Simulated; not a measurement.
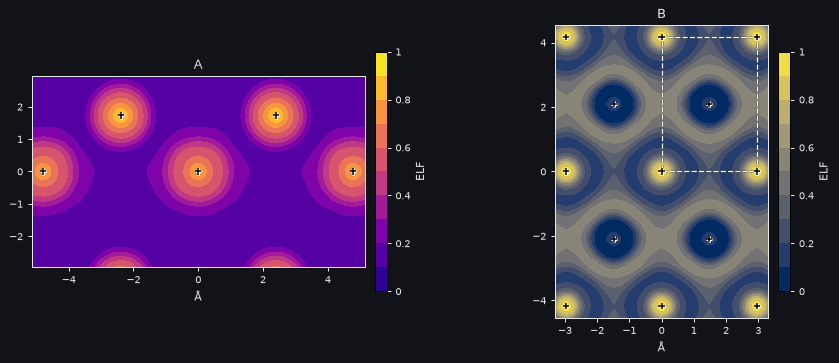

The ELF of 2 systems, each on a plane through atoms (crosses mark nuclei in the plane).

Level of theory: Kohn-Sham DFT of a periodic cell, HSE06, built-in PAW.

System 1: AgAu, the (110) plane of the conventional cell. Space group P-6m2; a cell that goes back to a database of computed crystals (as listed there, or changed since), not necessarily the ambient phase; computed pressure about −4 GPa in this cell.

```
Au Ag
1.0
     2.99273    0.00000    0.00000
    -1.49637    2.59178    0.00000
     0.00000    0.00000    4.78902
Au Ag
1 1
Direct
  0.66667 0.33333 0.00000
  0.00000 0.00000 0.50000
```

System 2: AlCu, the (101̄) plane of the conventional cell. Space group Pm-3m; a cell that goes back to a database of computed crystals (as listed there, or changed since), not necessarily the ambient phase; computed pressure about 3 GPa in this cell.

```
Cu Al
1.0
     2.95700    0.00000    0.00000
     0.00000    2.95700    0.00000
     0.00000    0.00000    2.95700
Cu Al
1 1
Direct
  0.50000 0.50000 0.50000
  0.00000 0.00000 0.00000
```

> Which map belongs to which system?

Panel A is system 1, AgAu: the plane holds Au and Ag. Ag–Au (2.95 Å): the ELF is about 0.15 at the midpoint; no localised pair shows between them. Panel B is system 2, AlCu: the plane holds Cu and Al. Al–Cu (2.56 Å): the ELF is about 0.40 at the midpoint.

Of two timed runs behind this (HSE06 single point; inputs of 2 atoms), the shorter took 11 s of wall time and the longer 20 s, on one NVIDIA H100 GPU, with 2 threads of AMD EPYC 7R13 (Zen 3). The hosts were shared with other jobs. The program was a development build.
